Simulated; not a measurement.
**Ag2S: density, localisation and related maps**

Input file:

```
crystal:
  lattice:
    - [0.0, 3.123988, 3.123988]
    - [3.123988, 0.0, 3.123988]
    - [3.123988, 3.123988, 0.0]
  atoms:
    - { symbol: Ag, position: [0.25, 0.25, 0.25] }
    - { symbol: Ag, position: [0.75, 0.75, 0.75] }
    - { symbol: S, position: [0.0, 0.0, 0.0] }
hamiltonian:
  xc: pbe
  pseudopotentials: { kind: paw }
kpoints:
  mp_grid: { grid: [7, 7, 7] }
scf:
  occupations: { method: gaussian, width: 0.027 }
output:
  forces: true
  stress: true
  eigenvalues: true
  write_density: true
  write_potential: true
  elf: true
  volumetric_format: npy
```

Run with:

```sh
dft run input.yaml --threads 2 --pin off --max-ram 5632MiB --backend cpu --events-out ev --progress --plain --runs-dir out
```

Below, planes, directions and counts refer to the conventional cell (a = 6.25 Å, b = 6.25 Å, c = 6.25 Å, α = 90.00°, β = 90.00°, γ = 90.00°).

Space group Fm-3m; a structure from a database of computed crystals, not necessarily the ambient phase.

Theory: Kohn-Sham DFT of a periodic cell, PBE, built-in PAW.

The density is the valence pseudo-density of a PAW calculation; it isn't the true density close to the nuclei.

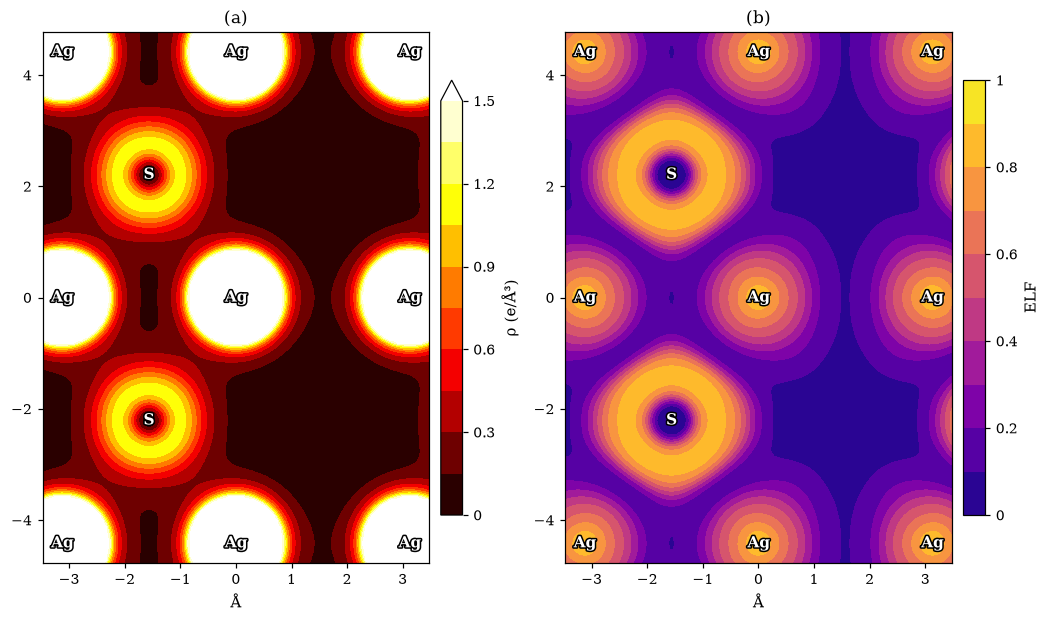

Figure 1. (a) valence charge density (pseudo); (b) ELF on the (101) plane of the conventional cell.

Interpret the plot.

Answer. Atoms in the plane: Ag and S.
Ag–S (2.71 Å): ρ at the midpoint is about 0.29 e/Å³; the ELF peaks at about 0.85 in the valence shell of S, 0.8 Å from its nucleus, and drops to about 0.15 between the two atoms.
Between the atoms the lowest density in this plane is 0.01 e/Å³.
The features right at Ag lie inside the PAW spheres, where the map follows smoothed inner orbitals and isn't to be read closely.

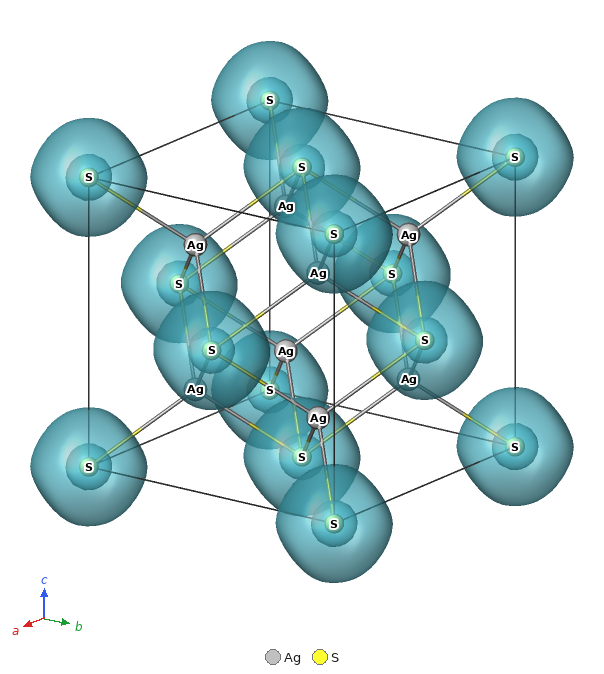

Figure 2. Isosurface of the electron localisation function at 0.6 (cyan), seen at an oblique angle. Only the valence region is drawn (cores and ρ < 0.01 e/Å³ removed). Sticks mark near contacts.

Where are the electrons localised?

Answer. At this value the surface marks out four regions wrapped around S (the valence shell of each), counted in one cell of 12 atoms. Any copies at cell faces, edges or corners count once.

The PBE single point behind this (3 atoms in its input) took 0.67 s (wall time) on 2 threads of Intel Xeon 6975P-C (Granite Rapids), with a peak memory of 0.36 GiB. The host was shared, and the program was a development build.
